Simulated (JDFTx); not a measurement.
## A series of single points on CaS

System: CaS (2 atoms in the cell).
Method: Kohn-Sham DFT of a periodic cell, PBE, PseudoDojo-SR-PBE-0.5-standard, no spin polarisation (JDFTx 1.7.0 (patched build)).

The 7 runs differ only in the geometry, by an even scaling of the cell at fixed fractional positions. The structure derives from an entry of the Crystallography Open Database.

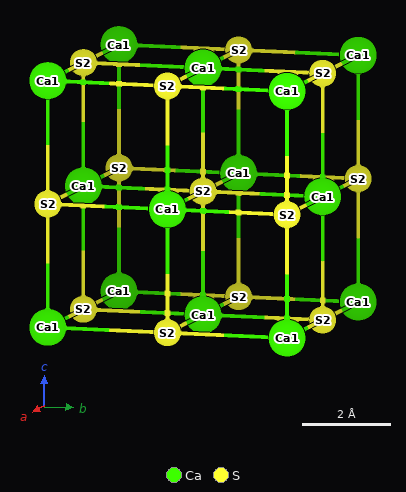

Figure 1. The structure of run 4 (ball-and-stick view of the cell 4 times as large as that of the calculation, set on its symmetry axes, seen slightly off an axis; atoms are numbered from 1 in the order of the input).

**Input of run 4**
```
lattice \
    0.0000000000     5.3724913723     5.3724913723 \
    5.3724913723     0.0000000000     5.3724913723 \
    5.3724913723     5.3724913723     0.0000000000
coords-type Lattice
ion Ca     0.0000000000     0.0000000000     0.0000000000 1
ion S      0.5000000000     0.5000000000     0.5000000000 1

ion-species pseudo/Ca.upf
ion-species pseudo/S.upf
elec-cutoff 34 272
elec-ex-corr gga-PBE
kpoint-folding 8 8 8
elec-smearing Fermi 0.0018374661
elec-n-bands 14
electronic-SCF nIterations 100 energyDiffThreshold 1e-09
electronic-minimize nIterations 30 energyDiffThreshold 1e-7
forces-output-coords Cartesian

dump-name run.$VAR
dump End Ecomponents EigStats BandEigs Kpoints Forces Stress
```

Command:
```bash
jdftx -c 1 -i CaS.in -o CaS.out
```

Run 5 differs from it as follows:
```diff
-    0.0000000000     5.3724913723     5.3724913723 \
-    5.3724913723     0.0000000000     5.3724913723 \
-    5.3724913723     5.3724913723     0.0000000000
+    0.0000000000     5.4080718223     5.4080718223 \
+    5.4080718223     0.0000000000     5.4080718223 \
+    5.4080718223     5.4080718223     0.0000000000
```

**Results, with one run withheld**

```csv
run,volume per atom (Å³),"free energy per atom, from the lowest run given (meV)",pressure (GPa),gap on the mesh (eV)
1,21.600,23.57,4.92,2.20
2,22.060,11.62,3.38,2.26
3,22.519,3.90,1.99,2.31
4,22.979,0.00,0.72,2.35
5,23.439,?,?,?
6,23.898,2.20,−1.45,2.44
7,24.358,7.67,−2.38,2.47
```

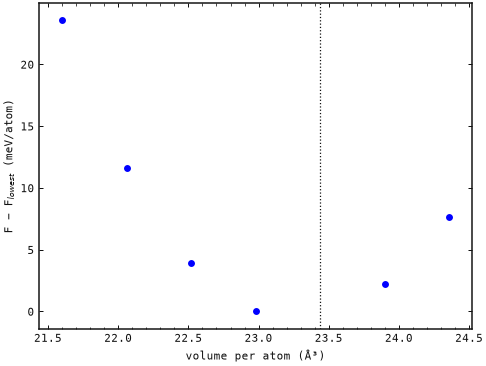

Figure 2. Free energy per atom of the runs given; the dotted line marks run 5.

Estimate the energy of run 5 from the others.

A cubic polynomial in V^(−2/3) (the Birch–Murnaghan form), fitted to the 6 runs given, misses them by at most 0.01 meV per atom. With x = V^(−2/3) − 0.12412 Å⁻², it reads F = 0.60952 + 1778.7 x + 6.1989e+05 x² + 3.7183e+05 x³ (meV per atom). At run 5 it gives −0.46 meV per atom, and the run itself gives −0.46. The slope of the fit gives a pressure −dF/dV of −0.40 GPa there, and the run prints −0.42 GPa. The fit has its minimum at 23.271 Å³ per atom, where V d²F/dV² gives 57 GPa: the bulk modulus at this level, since symmetry fixes the shape and the positions. The gap on the mesh goes, without turning, from 2.20 eV in run 1 to 2.47 eV in run 7; run 5 has 2.40 eV. These are gaps of this functional on this mesh, which can miss the band edges; they aren't the measured gap.

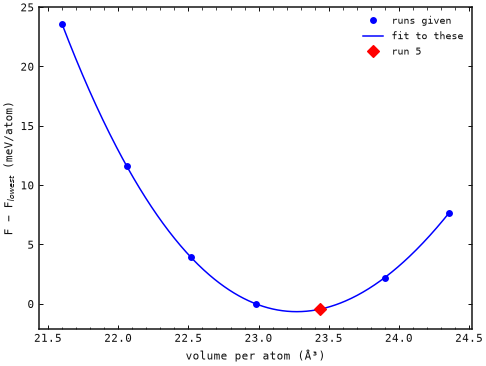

Figure 3. The fit and the withheld run.

**Some lines of the output (run 5)**
```
[...]
unit cell volume = 316.342
     Etot =      -47.3129967416609105
        F =      -47.3129967416609603
	HOMO-LUMO gap: +0.088105
	Optical gap  : +0.117320 at state 20 ( [ +0.000000 +0.500000 +0.500000 ] spin 0 )
```

Time and hardware: 7 timed runs behind this (PBE equation of state; inputs of 2 atoms) took 59 s to 1.9 min of wall time each (median 63 s), on one thread of Arm Neoverse V2. The hosts were shared with other jobs, which can slow a run.
